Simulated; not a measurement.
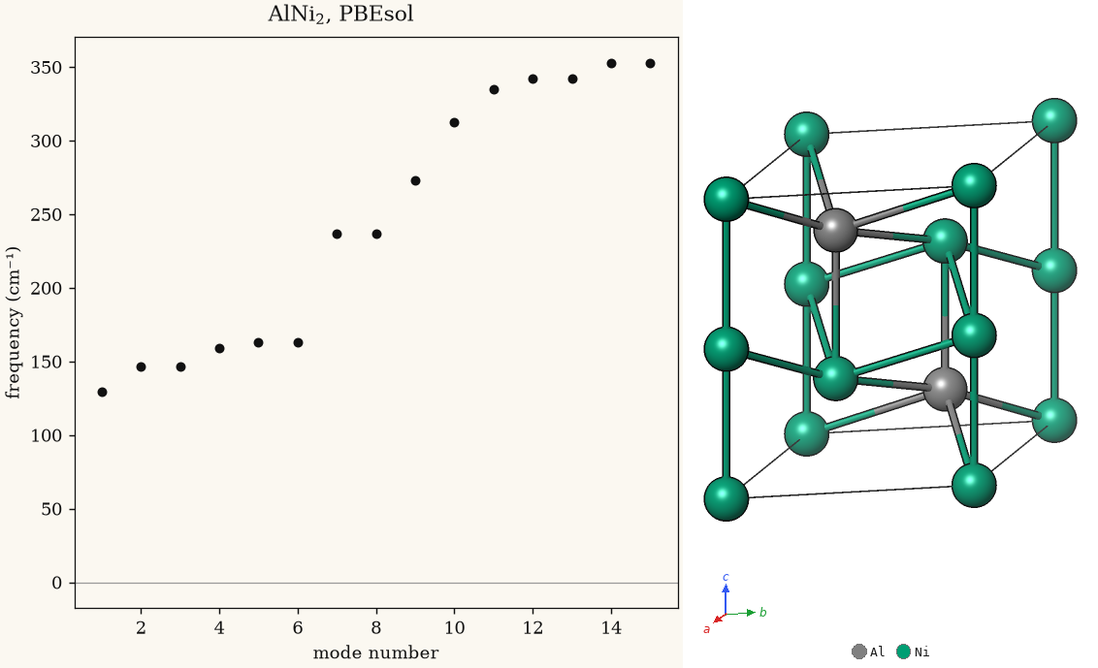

The picture above shows the zone-centre optical phonon frequencies (the three acoustic modes are left out) for AlNi₂, space group P-3m1 (No. 164). The conventional cell is drawn beside the plot.

The given structure:
```
Al Ni
1.0
     3.97984    0.00000    0.00000
    -1.98992    3.44664    0.00000
     0.00000    0.00000    4.90395
Al Ni
2 4
Direct
  0.33333 0.66667 0.19129
  0.66667 0.33333 0.80871
  0.33333 0.66667 0.68565
  0.66667 0.33333 0.31435
  0.00000 0.00000 0.50000
  0.00000 0.00000 0.00000
```

How it was computed, with an electronic-structure code: harmonic phonon frequencies at the zone centre with atoms at rest in the given cell, without the long-range term of polar modes, the three translations left out, imaginary frequencies are negative; plane waves with PAW datasets, Γ-centred k mesh. Level: PBEsol, no spin polarisation.

wave cutoff 420 eV; k mesh 12×12×8; occupations Fermi–Dirac; smearing width 0.15 eV; pressure 0 GPa; phonon method linear response.

Are there unstable modes?

No frequency is imaginary, so the structure is stable to these displacements (zone-boundary modes weren't tested here).

Where does the highest mode lie?

The highest mode lies at 352.8 cm⁻¹.

Note: metal sensitive to the k mesh; no spin polarisation, a magnetic state may lie lower.

The computed values:

| frequency (cm⁻¹) |
| --- |
| 129.5 |
| 146.5 |
| 146.5 |
| 159.2 |
| 163.3 |
| 163.3 |
| 236.7 |
| 236.7 |
| 272.8 |
| 312.8 |
| 334.6 |
| 342.1 |
| 342.1 |
| 352.8 |
| 352.8 |

Time and hardware: the PBEsol phonon run behind this took 5.4 min of wall time on 2 threads of Intel Xeon 6975P-C (Granite Rapids), with a peak memory of 3.2 GiB. Launch command: `dft run input.yaml --threads 2 --pin off --max-ram 6144MiB --backend cpu --events-out ev --progress --plain --runs-dir out`. The host was shared with other jobs. The program was a development build.
